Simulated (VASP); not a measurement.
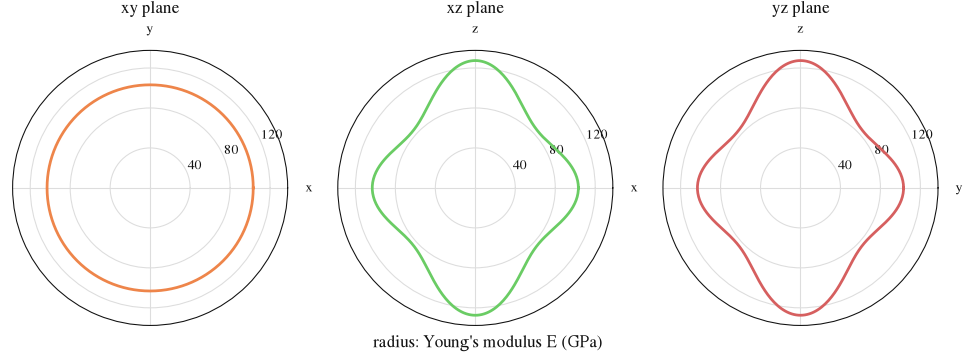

Plotted: Young's modulus as a function of direction in the xy, xz and yz planes.

Computed with VASP 6.6.1: plane-wave DFT, no spin polarisation; elastic constants in Voigt order on the axes of the given cell. Level: PBE.

**For which of these solids was it computed?**
A. GaSb, F-43m (No. 216), 30.1 Å³/atom
B. GaAs, P6_3mc (No. 186), 23.8 Å³/atom
C. C, Fd-3m (No. 227), 5.7 Å³/atom

B, GaAs: E along x, y, z: 103, 103, 127 GPa. The others give: C, E along x, y, z: 1020, 1020, 1020 GPa; GaSb, E along x, y, z: 51.7, 51.7, 51.7 GPa.

Cost: 3 timed runs behind this (PBE elastic-constant; inputs of 2 to 4 atoms) needed 95 s to 20 min of wall time each, on one MPI rank of various Intel Xeon processors. The hosts were shared with other jobs.
